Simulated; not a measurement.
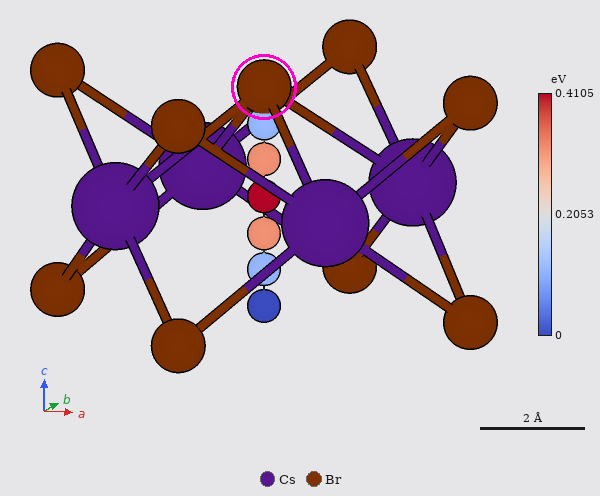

A nudged-elastic-band calculation for a defect cell of composition Cs₈Br₇ with a Br vacancy (15 atoms in the cell). Images are numbered from 0 (start) to 6 (end). The start is drawn whole; smaller spheres mark the moving atoms (Br) in the later images, joined by lines and coloured by the energy of the image relative to the start. Style: ball-and-stick. Shown: the atoms within 5.2 Å of the middle of the path, slightly off an axis. The moving atom is ringed, with any periodic copies. Bonds to atoms that aren't drawn are left out.

Level of theory: DFT, PAW plane waves, LDA. Settings: plane-wave cutoff 420 eV; k-point mesh 2 × 2 × 2; Fermi-Dirac smearing 0.1 eV; 5 movable images; climbing image; force threshold 0.05 eV/Å; iteration limit 40.

What moves, how far, and at what cost in energy?

Answer. It is a vacancy jump: a nearby atom moves into the empty site and leaves its own site empty. A Br atom travels furthest, 4.31 Å from end to end, along −c, on a straight line. At the highest image its nearest neighbour (Cs) is 3.29 Å away, against 3.76 Å at the start, and the surrounding atoms stand up to 0.19 Å off the mean of their end positions. The two ends have the same energy, and the highest point, image 3, lies 0.41 eV above the start. The band converged in 3 iterations. The largest component of the band force went from 0.6 to 0.033 eV/Å. The climbing image converged on the top of the path. Its curvatures weren't checked.

Limits of the set-up: the cell has an odd number of electrons but was run without spin polarisation.

Cost: 90 s on 4 threads of Intel(R) Xeon(R) Platinum 8488C (Sapphire Rapids), on a shared host, peak memory 2.4 GiB.
